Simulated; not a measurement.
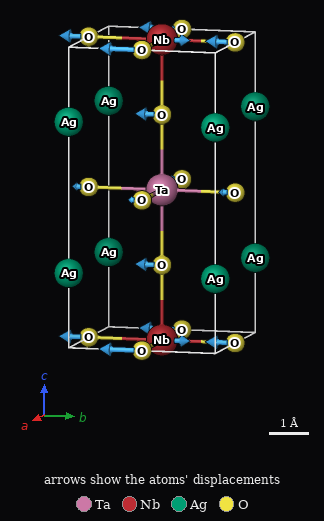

The lowest optical mode of a crystal of TaNbAg2O6, space group P4/mmm (No. 123), at the zone centre. Displacements are drawn as blue arrows; their common scale and sign are arbitrary. A ball-and-stick model of the cell of the calculation, seen slightly off an axis. Only the shorter bonds are drawn.

Level of theory: DFT PBEsol, scalar-relativistic, plane waves, PAW. (plane-wave cutoff 420 eV; k-point mesh 8 × 8 × 4; occupations gaussian; smearing width 0.05 eV; no spin polarisation)

Frequencies are those without the non-analytic (LO–TO) term.

Question: Is the structure stable against all modes at this point?

Answer: No. This is the E_u mode (doubly degenerate; one member of the set is drawn) at 152i cm⁻¹, the lowest optical level, infrared-active by symmetry. The Ta and Ag atoms hardly move; all motion is along b; it stretches the shortest Nb–O bonds (1.98 Å); the kinetic energy is shared as O 64 %, Nb 36 %. The frequency is imaginary, so the structure is unstable against this distortion. Freezing in the drawn pattern lowers the space group from P4/mmm to Pmm2 (No. 25). In all, 2 levels are unstable: E_u 152i cm⁻¹, A₂u 115i cm⁻¹.

Time and hardware: the PBEsol phonon run behind this needed 4.8 min on 2 threads of Arm Neoverse V1, with a peak memory of 1 GiB. Launch command: `dft run input.yaml --threads 2 --pin off --max-ram 5120MiB --backend cpu --events-out ev --progress --plain --runs-dir out`. The host was shared, and the program was a development build.
